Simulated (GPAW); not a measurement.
# AlN (F-43m) in GPAW: further runs

One crystal, AlN, is run at these levels: PBE; tasks: equation of state, dielectric tensor.

All numbers are computed with GPAW 26.7.0; they aren't measurements. Logs are shortened: lines on timing, memory, paths and dates and some standing lists are left out, and cuts for length are marked. The log counts tension as positive stress, the text compression.

## (1) The structure

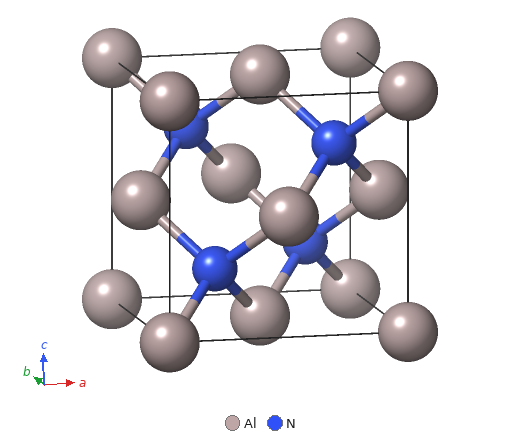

The structure, seen slightly off an axis (aluminium light grey, nitrogen blue).

Measurements of this composition are mostly on another form, of space group No. 186.

## (2) Equation of state, PBE

Input file run.py:

```python
from ase.eos import EquationOfState
from ase.io import Trajectory, read
from ase.units import GPa
from gpaw import GPAW

atoms = read('AlN.cif')

traj = Trajectory('eos.traj', 'w')
volumes, energies = [], []
for x in [0.94, 0.96, 0.98, 1.0, 1.02, 1.04, 1.06]:
    a = atoms.copy()
    a.set_cell(atoms.cell * x**(1 / 3), scale_atoms=True)
    calc = GPAW(mode='fd',
                h=0.16,
                xc='PBE',
                kpts={'size': (10, 10, 10), 'gamma': True},
                occupations={'name': 'fermi-dirac', 'width': 0.05},
                nbands=11,
                convergence={'density': 1e-05, 'energy': 1e-05},
                maxiter=150,
                txt=f'eos-{x:.2f}.txt')
    a.calc = calc
    energies.append(a.get_potential_energy(force_consistent=True))
    volumes.append(a.get_volume())
    calc.write(f'eos-{x:.2f}.gpw')
    traj.write(a)
    print(f'{x:.2f} {volumes[-1]:10.4f} A^3 {energies[-1]:14.6f} eV', flush=True)

v0, e0, B = EquationOfState(volumes, energies, eos='birchmurnaghan').fit()
print(f'V0 = {v0:.4f} A^3, E0 = {e0:.6f} eV, B0 = {B / GPa:.2f} GPa')
```

Input file AlN.cif:

```cif
data_AlN
_cell_length_a 3.08863331
_cell_length_b 3.08863331
_cell_length_c 3.08863331
_cell_angle_alpha 60.00000000
_cell_angle_beta 60.00000000
_cell_angle_gamma 60.00000000
_space_group_name_H-M_alt 'P1'
_space_group_name_Hall 'P 1'
_space_group_IT_number 1
loop_
_space_group_symop_operation_xyz
'x,y,z'
loop_
_atom_site_label
_atom_site_type_symbol
_atom_site_symmetry_multiplicity
_atom_site_Wyckoff_symbol
_atom_site_fract_x
_atom_site_fract_y
_atom_site_fract_z
_atom_site_occupancy
Al1 Al 1 a 0.0000000000 0.0000000000 0.0000000000 1
N1 N 1 a 0.2500000000 0.2500000000 0.2500000000 1
```

Potentials or basis: GPAW PAW data sets (gpaw-data 1.2.1), fd.

Command:

```console
OMP_NUM_THREADS=1 python run.py
```

What it wrote:

```text
__  _  _
 | _ |_)|_||  |
 |__||  | ||/\| - 26.7.0

Input parameters:
  mode=FD(),
  convergence={'density': 1e-05, 'energy': 1e-05},
  h=0.16,
  kpts=MonkhorstPack(size=(10, 10, 10), gamma=True),
  maxiter=150,
  nbands=11,
  occupations=Occupations(name='fermi-dirac', width=0.05),
  xc=XC(name='PBE')

Diagonalizing LCAO Hamiltonian
Converting LCAO to fd mode

            N
       Al

Atoms  # Å, Bohr magnetons
|   | symbol |        x |        y |        z |    initial magnetic moments |
|---|--------|----------|----------|----------|-----------------------------|
| 0 |     Al | 0.000000 | 0.000000 | 0.000000 | ( 0.0000,  0.0000,  0.0000) |
| 1 |      N | 1.512791 | 0.873410 | 0.617594 | ( 0.0000,  0.0000,  0.0000) |

Unit cell  # Å
| periodic |        x |        y |        z |  lengths |    angles |
|----------|----------|----------|----------|----------|-----------|
|      yes | 3.025582 | 0.000000 | 0.000000 | 3.025582 | 60.000000 |
|      yes | 1.512791 | 2.620231 | 0.000000 | 3.025582 | 60.000000 |
|      yes | 1.512791 | 0.873410 | 2.470378 | 3.025582 | 60.000000 |

Number of symmetries: 24
Symmetry operations  # r_c * U_cc + t_c -> r_c
|    | kind |            matrix            |
|----|------|------------------------------|
|  0 |  E   |  1, 0, 0,  0, 1, 0,  0, 0, 1 |
|  1 |  σ   |  1, 0, 0,  0, 0, 1,  0, 1, 0 |
|  2 |  σ   |  1, 0,-1,  0, 1,-1,  0, 0,-1 |
|  3 |  C3  |  1, 0,-1,  0, 0,-1,  0, 1,-1 |
|  4 |  C3  |  1,-1, 0,  0,-1, 1,  0,-1, 0 |
|  5 |  σ   |  1,-1, 0,  0,-1, 0,  0,-1, 1 |
|  6 |  σ   |  0, 1, 0,  1, 0, 0,  0, 0, 1 |
|  7 |  C3  |  0, 1, 0,  0, 0, 1,  1, 0, 0 |
|  8 |  C2  |  0, 1,-1,  1, 0,-1,  0, 0,-1 |
|  9 |  S4  |  0, 1,-1,  0, 0,-1,  1, 0,-1 |
| 10 |  C3  |  0, 0, 1,  1, 0, 0,  0, 1, 0 |
| 11 |  σ   |  0, 0, 1,  0, 1, 0,  1, 0, 0 |
| 12 |  S4  |  0, 0,-1,  1, 0,-1,  0, 1,-1 |
| 13 |  C3  |  0, 0,-1,  0, 1,-1,  1, 0,-1 |
| 14 |  S4  |  0,-1, 1,  1,-1, 0,  0,-1, 0 |
| 15 |  C2  |  0,-1, 1,  0,-1, 0,  1,-1, 0 |
| 16 |  C3  |  0,-1, 0,  1,-1, 0,  0,-1, 1 |
| 17 |  S4  |  0,-1, 0,  0,-1, 1,  1,-1, 0 |
| 18 |  S4  | -1, 1, 0, -1, 0, 1, -1, 0, 0 |
| 19 |  C3  | -1, 1, 0, -1, 0, 0, -1, 0, 1 |
| 20 |  C3  | -1, 0, 1, -1, 1, 0, -1, 0, 0 |
| 21 |  S4  | -1, 0, 1, -1, 0, 0, -1, 1, 0 |
| 22 |  σ   | -1, 0, 0, -1, 1, 0, -1, 0, 1 |
| 23 |  C2  | -1, 0, 0, -1, 0, 1, -1, 1, 0 |

BZ-sampling:
  Number of BZ points: 1000
  Number of IBZ points: 47

  Monkhorst-Pack size: [10, 10, 10]
  Monkhorst-Pack shift: [0.05, 0.05, 0.05]

K-points  # in reciprocal-cell coordinates
|     |                                coordinates |     weight |
|-----|--------------------------------------------|------------|
|   0 | (  0.00000000,   0.00000000,   0.00000000) | 0.00100000 |
|   1 | (  0.10000000,   0.10000000,   0.00000000) | 0.00600000 |
|   2 | (  0.10000000,   0.10000000,   0.10000000) | 0.00800000 |
|   3 | (  0.20000000,   0.10000000,   0.10000000) | 0.01200000 |
|   4 | (  0.20000000,   0.20000000,   0.00000000) | 0.00600000 |
|   5 | (  0.20000000,   0.20000000,   0.10000000) | 0.02400000 |
|   6 | (  0.20000000,   0.20000000,   0.20000000) | 0.00800000 |
|   7 | (  0.30000000,   0.20000000,   0.10000000) | 0.02400000 |
|   8 | (  0.30000000,   0.20000000,   0.20000000) | 0.02400000 |
|   9 | (  0.30000000,   0.30000000,   0.00000000) | 0.00600000 |
| ... |                                            |            |
|  46 | (  0.50000000,   0.50000000,   0.50000000) | 0.00400000 |

Uniform wave function grid shape: (np.int64(16), np.int64(16), np.int64(16))
Spin-components: 1 (collinear spins)
Bands:           11
Projectors:      10
Spin-degeneracy: 2
Datatype:        complex128

Parallelization:
  kpt:    1
  domain: 1
  band:   1

Density:
  Valence electrons: 8.0
  Components: 1
  Grid points: [16 16 16]
  Charge: 0.0  # |e|

Potential:
  Grid points: [16 16 16]

species:
  Al:
    name:    Aluminium
    Z:       13.0
    valence: 3
    core:    10
    charge:  0.0  # [|e|]
    compensation charges:
      type: gauss
      rc: 0.34  # [Å]
      lmax: 2
    cutoffs:
      filter: 1.91  # [Å]
      core: 2.36  # [Å]
    projectors
    | kind |    occ | energy [eV] | rcut [Å] |
    |------|--------|-------------|----------|
    |   3s |  2.000 |      -7.753 |    1.085 |
    |   3p |  1.000 |      -2.712 |    1.085 |
    |    s |        |      19.459 |    1.085 |
    |    p |        |      24.499 |    1.085 |
    |    d |        |       0.000 |    1.085 |

    Using partial waves for Al as LCAO basis

  N:
    name:    Nitrogen
    Z:       7.0
    valence: 5
    core:    2
    charge:  0.0  # [|e|]
    compensation charges:
      type: gauss
      rc: 0.18  # [Å]
      lmax: 2
    cutoffs:
      filter: 1.11  # [Å]
      core: 0.96  # [Å]
    projectors
    | kind |    occ | energy [eV] | rcut [Å] |
    |------|--------|-------------|----------|
    |   2s |  2.000 |     -18.583 |    0.603 |
    |   2p |  3.000 |      -7.089 |    0.529 |
    |    s |        |       8.629 |    0.603 |
    |    p |        |      20.123 |    0.529 |
    |    d |        |       0.000 |    0.577 |

    Using partial waves for N as LCAO basis

Reference energy: -8085.144769  # eV

eigensolver:
  PPCG
  Converge bands: occupied
  niter=2

density mixing:
  MSR1-Mixer
  Pratt-step length: 0.05
  Maximum mixing coefficient: 0.75
  Old densities: 10
  SVD Regularization: 0.005
  Good broyden scale: 1.0
  Trust region scale: 1.0
  Backstep threshold: 4.0
  History deletion threshold: 6.0
  Fourier metric: weight=20.0, sigma=0.015

occupation numbers:
  Fermi-Dirac:
    width: 0.0500  # eV

FastPoissonSolver using
    Stencil: 12*3+1=37 point O(h^6) finite-difference Laplacian
    FFT axes: [np.int64(0), np.int64(1), np.int64(2)]
    FST axes: []

xc functional:
  name: PBE with 2 nearest neighbor stencil
interpolation: tri-quintic # 5. degree polynomial

convergence criteria:
- Maximum integral of absolute [dens]ity change: 1e-05 electrons / valence electron
- Maximum [total energy] change in last 3 cyles: 1e-05 eV / valence electron
- Maximum integral of absolute [eigenst]ate change: 4e-08 eV^2 / valence electron
maximum number of iterations: 150

SCF iterations
|iter     | |      energy | eigst |  dens |
|---------|-|-------------|-------|-------|
|iter:   1| |  -16.920958 | +0.65 |       |
|iter:   2| |  -16.373030 | -0.86 | -0.55 |
|iter:   3| |  -14.722518 | -0.09 | -0.60 |
|iter:   4| |  -14.740842 | -1.65 | -1.25 |
|iter:   5| |  -14.749047 | -2.28 | -1.55 |
|iter:   6| |  -14.749124 | -3.85 | -2.78 |
|iter:   7| |  -14.749139 | -4.90 | -3.20 |
|iter:   8| |  -14.749140c| -6.14 | -4.13 |
|iter:   9| |  -14.749139c| -7.19 | -4.80 |
|iter:  10| |  -14.749139c| -7.65c| -5.51c|

Converged in 10 steps
Energy contributions relative to reference atoms: (reference = -8085.144769)

Energy contributions:
  Kinetic:          25.303496
  Coulomb:         -21.832047
  Zero:              0.466071
  External:          0.000000
  Xc:              -18.686659
  Entropy:          -0.000000
  Spinorbit:         0.000000
  ----------------------------
  Free energy:     -14.749139
  Extrapolated:    -14.749139

dipole moment: (-12.008999, -6.933399, -4.902653)  # |e|*Ang

Fermi level: 7.583
Eigenvalues  # (at kpt = [0.000, 0.000, 0.000])
| band index |      eig [eV] | occ [0-2] |
|------------|---------------|-----------|
|          0 |        -8.757 |     2.000 |
|          1 |         6.570 |     2.000 |
|          2 |         6.570 |     2.000 |
|          3 |         6.580 |     2.000 |
|          4 |        11.362 |     0.000 |
|          5 |        19.772 |     0.000 |
|          6 |        19.772 |     0.000 |
|          7 |        19.772 |     0.000 |
|          8 |        26.288 |     0.000 |
|          9 |        26.328 |     0.000 |
|         10 |        26.349 |     0.000 |

Gap: 3.337 eV
Transition (v -> c):
  (s=0, k=0, n=3, [0.00, 0.00, 0.00]) -> (s=0, k=41, n=4, [0.50, 0.50, 0.00])
Direct/indirect transitions are different
Direct gap: 4.782 eV
Transition at: (s=0, k=0, n=3, [0.00, 0.00, 0.00])
# Writing to eos-0.94.gpw (mode='')
```

It took 90 s on 1 thread of AMD EPYC 9R14 (Zen 4), shared host; peak memory 0.3 GiB.

What came out:

```
Equilibrium volume                      : 10.77 Å³/atom
Bulk modulus                            : 188 GPa
Pressure derivative of the bulk modulus : 4.3
```

Energy against volume, from the lowest point:
```
volume (Å³/atom)  energy (meV/atom)
           9.792              61.69
          10.001              36.79
          10.209              18.80
          10.417               7.05
          10.626               0.99
          10.834               0.00
          11.042               3.57
```

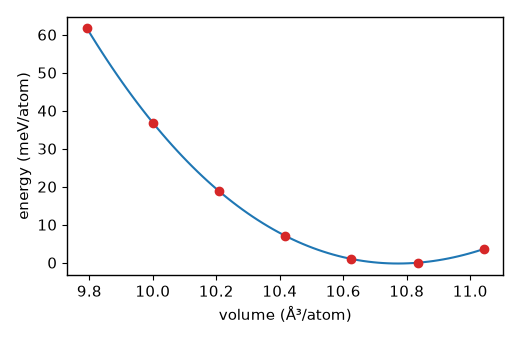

E(V) and its fit.

## (3) Dielectric tensor, PBE

Input file run.py:

```python
import numpy as np
from ase.dft.bandgap import bandgap
from ase.io import read, write
from gpaw import GPAW, PW
from gpaw.response.df import DielectricFunction

atoms = read('AlN.xyz')

calc = GPAW(mode=PW(550),
            xc='PBE',
            kpts={'size': (8, 8, 8), 'gamma': True},
            occupations={'name': 'fermi-dirac', 'width': 0.001},
            nbands=11,
            convergence={'density': 1e-06},
            maxiter=150,
            txt='gpaw.txt')
atoms.calc = calc
energy = atoms.get_potential_energy()
calc.write('gs.gpw')
write('result.traj', atoms)
print(f'Energy: {energy:.6f} eV')
print('Fermi level:', round(calc.get_fermi_level(), 4), 'eV')
print(f'Gap: {bandgap(calc)[0]:.4f} eV, direct: {bandgap(calc, direct=True)[0]:.4f} eV')

for size in [(26, 26, 26)]:
    name = 'x'.join(str(n) for n in size)
    dense = calc.fixed_density(kpts={'size': size, 'gamma': True},
                               nbands=30, convergence={'bands': 24, 'eigenstates': 1e-7},
                               update_fermi_level=True, txt=f'dense-{name}.txt')
    dense.write(f'{name}.gpw', mode='all')
    df = DielectricFunction(f'{name}.gpw', frequencies=np.array([0.0]), hilbert=False, eta=0.001,
                            ecut=80, nbands=24, intraband=False, txt=f'df-{name}.txt')
    for xc in ['RPA']:
        for direction in ['x', 'y', 'z', [0, 1, 1], [1, 0, 1], [1, 1, 0]]:
            e0, e = df.get_macroscopic_dielectric_constant(xc=xc, direction=direction)
            print(f'{name} {xc} {direction}: {e0:.4f} without, {e:.4f} with local fields')
```

Input file AlN.xyz:

```xyz
2
Lattice="0.0000000000 2.1839935596 2.1839935596 2.1839935596 0.0000000000 2.1839935596 2.1839935596 2.1839935596 0.0000000000" Properties=species:S:1:pos:R:3 pbc="T T T"
Al     0.0000000000      0.0000000000      0.0000000000
N      1.0919967798      1.0919967798      1.0919967798
```

Potentials or basis: GPAW PAW data sets (gpaw-data 1.2.1), pw.

Command:

```console
OMP_NUM_THREADS=1 python run.py
```

gpaw.txt:

```text
__  _  _
 | _ |_)|_||  |
 |__||  | ||/\| - 26.7.0

Input parameters:
  mode=PW(ecut=550.0),
  convergence={'density': 1e-06},
  kpts=MonkhorstPack(size=(8, 8, 8), gamma=True),
  maxiter=150,
  nbands=11,
  occupations=Occupations(name='fermi-dirac', width=0.001),
  xc=XC(name='PBE')

Diagonalizing LCAO Hamiltonian
Converting LCAO to pw mode

           N
       Al

Atoms  # Å, Bohr magnetons
|   | symbol |        x |        y |        z |    initial magnetic moments |
|---|--------|----------|----------|----------|-----------------------------|
| 0 |     Al | 0.000000 | 0.000000 | 0.000000 | ( 0.0000,  0.0000,  0.0000) |
| 1 |      N | 1.091997 | 1.091997 | 1.091997 | ( 0.0000,  0.0000,  0.0000) |

Unit cell  # Å
| periodic |        x |        y |        z |  lengths |    angles |
|----------|----------|----------|----------|----------|-----------|
|      yes | 0.000000 | 2.183994 | 2.183994 | 3.088633 | 60.000000 |
|      yes | 2.183994 | 0.000000 | 2.183994 | 3.088633 | 60.000000 |
|      yes | 2.183994 | 2.183994 | 0.000000 | 3.088633 | 60.000000 |

Number of symmetries: 24
Symmetry operations  # r_c * U_cc + t_c -> r_c
|    | kind |            matrix            |
|----|------|------------------------------|
|  0 |  E   |  1, 0, 0,  0, 1, 0,  0, 0, 1 |
|  1 |  σ   |  1, 0, 0,  0, 0, 1,  0, 1, 0 |
|  2 |  σ   |  1, 0,-1,  0, 1,-1,  0, 0,-1 |
|  3 |  C3  |  1, 0,-1,  0, 0,-1,  0, 1,-1 |
|  4 |  C3  |  1,-1, 0,  0,-1, 1,  0,-1, 0 |
|  5 |  σ   |  1,-1, 0,  0,-1, 0,  0,-1, 1 |
[... 130 lines left out ...]
  History deletion threshold: 6.0
  Fourier metric: weight=20.0, sigma=0.015

occupation numbers:
  Fermi-Dirac:
    width: 0.0010  # eV

poisson solver:
  ecut: 4400.0  # eV

xc functional:
  name: PBE with 2 nearest neighbor stencil

convergence criteria:
- Maximum integral of absolute [dens]ity change: 1e-06 electrons / valence electron
- Maximum [total energy] change in last 3 cyles: 0.0005 eV / valence electron
- Maximum integral of absolute [eigenst]ate change: 4e-08 eV^2 / valence electron
maximum number of iterations: 150

SCF iterations
|iter     | |      energy | eigst |  dens |
|---------|-|-------------|-------|-------|
|iter:   1| |  -16.400316 | -0.30 |       |
|iter:   2| |  -15.902849 | -2.27 | -0.56 |
|iter:   3| |  -14.465511 | -0.92 | -0.61 |
|iter:   4| |  -14.475729 | -3.07 | -1.25 |
|iter:   5| |  -14.481504 | -3.42 | -1.55 |
|iter:   6| |  -14.481561 | -5.45 | -2.76 |
|iter:   7| |  -14.481575c| -6.39 | -3.13 |
|iter:   8| |  -14.481575c| -8.64c| -4.42 |
|iter:   9| |  -14.481575c| -8.23c| -4.94 |
|iter:  10| |  -14.481575c| -9.69c| -5.94 |
|iter:  11| |  -14.481575c|-10.78c| -6.51c|

Converged in 11 steps
Energy contributions relative to reference atoms: (reference = -8085.144769)

Energy contributions:
  Kinetic:          15.921823
  Coulomb:         -13.185773
  Zero:             -0.051976
  External:          0.000000
  Xc:              -17.165649
  Entropy:          -0.000000
  Spinorbit:         0.000000
  ----------------------------
  Free energy:     -14.481575
  Extrapolated:    -14.481575

dipole moment: (-8.599695, -8.599695, -8.599695)  # |e|*Ang

Fermi level: 6.435
Eigenvalues  # (at kpt = [0.000, 0.000, 0.000])
| band index |      eig [eV] | occ [0-2] |
|------------|---------------|-----------|
|          0 |        -9.039 |     2.000 |
|          1 |         6.001 |     2.000 |
|          2 |         6.001 |     2.000 |
|          3 |         6.001 |     2.000 |
|          4 |        10.151 |     0.000 |
|          5 |        18.549 |     0.000 |
|          6 |        18.549 |     0.000 |
|          7 |        18.549 |     0.000 |
|          8 |        23.676 |     0.000 |
|          9 |        23.681 |     0.000 |
|         10 |        25.118 |     0.000 |

Gap: 3.288 eV
Transition (v -> c):
  (s=0, k=0, n=3, [0.00, 0.00, 0.00]) -> (s=0, k=24, n=4, [0.50, 0.50, 0.00])
Direct/indirect transitions are different
Direct gap: 4.150 eV
Transition at: (s=0, k=0, n=3, [0.00, 0.00, 0.00])
# Writing to gs.gpw (mode='')
```

stdout:

```text
Energy: -14.481575 eV
Fermi level: 6.4355 eV
Gap: 3.2883 eV, direct: 4.1503 eV
26x26x26 RPA x: 4.7130 without, 4.3649 with local fields
26x26x26 RPA y: 4.7130 without, 4.3649 with local fields
26x26x26 RPA z: 4.7130 without, 4.3649 with local fields
26x26x26 RPA [0, 1, 1]: 4.7130 without, 4.3649 with local fields
26x26x26 RPA [1, 0, 1]: 4.7130 without, 4.3649 with local fields
26x26x26 RPA [1, 1, 0]: 4.7130 without, 4.3649 with local fields
```

Run time: 81 s. Hardware: 1 thread of AMD EPYC 9B45 (Zen 5), shared host; peak memory 0.49 GiB.

What came out:

```yaml
Free_energy: -14.4816 eV
Band_gap_on_the_k_mesh: 3.29 eV, indirect (least direct gap 4.15 eV)
Electronic_dielectric_tensor_diagonal: 4.36
```

Electronic dielectric tensor:
```
4.36 0.00 0.00
0.00 4.36 0.00
0.00 0.00 4.36
```

Caveat: the long-wavelength limit can be off by a per cent or two.
